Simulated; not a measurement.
Here is a crystal structure:

```yaml
crystal:
  lattice:
    - [2.56122, 0.00000, 0.00000]
    - [0.00000, 2.56122, 0.00000]
    - [0.00000, 0.00000, 3.91580]
  atoms:
    - { symbol: Pt, position: [0.00000, 0.00000, 0.00000] }
    - { symbol: Pt, position: [0.50000, 0.50000, 0.50000] }
```

### Summarise the structure in words.

The element is platinum. It is body-centred tetragonal, space group I4/mmm (No. 139). The cell holds two atoms. The Pt atoms are each bonded to twelve Pt in a cuboctahedral arrangement at 2.56 to 2.67 Å. The bonds build a three-dimensional framework.

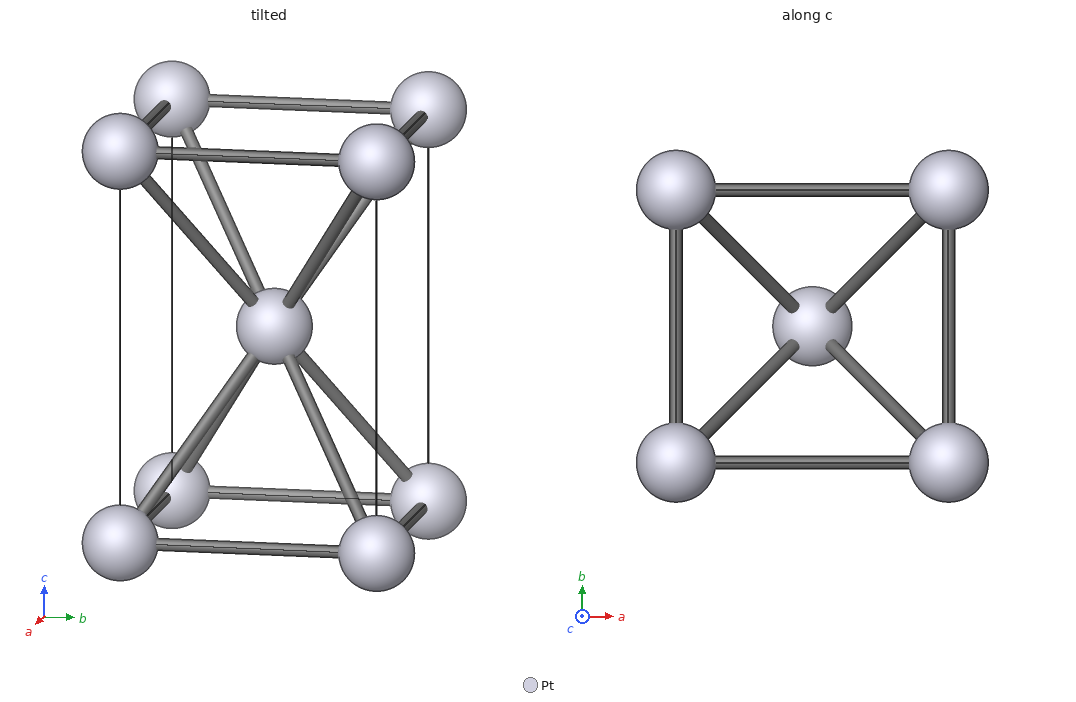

Ball-and-stick representation of a periodic structure, projected slightly off an axis and along the c axis. Thin lines show the conventional unit cell, with boundary atoms drawn in all their periodic places.

Origin of the cell: a measured structure from the Crystallography Open Database. The cell was then strained or its atoms displaced on purpose. A calculation with the program used it as input.

At this level of theory the run's own cell isn't at rest (compressed, at 77 GPa), so its distances can differ from those at equilibrium, the more so the softer the solid.

The r2SCAN single point behind this needed 20 s on one thread of Intel Xeon at 2.5 GHz (Skylake/Cascade Lake), with a peak memory of 0.45 GiB. Launch command: `dft run input.yaml --threads 1 --pin off --max-ram 2560MiB --backend cpu --events-out ev --progress --plain --runs-dir out`. The host was shared, so the time is rough. The program was a development build.
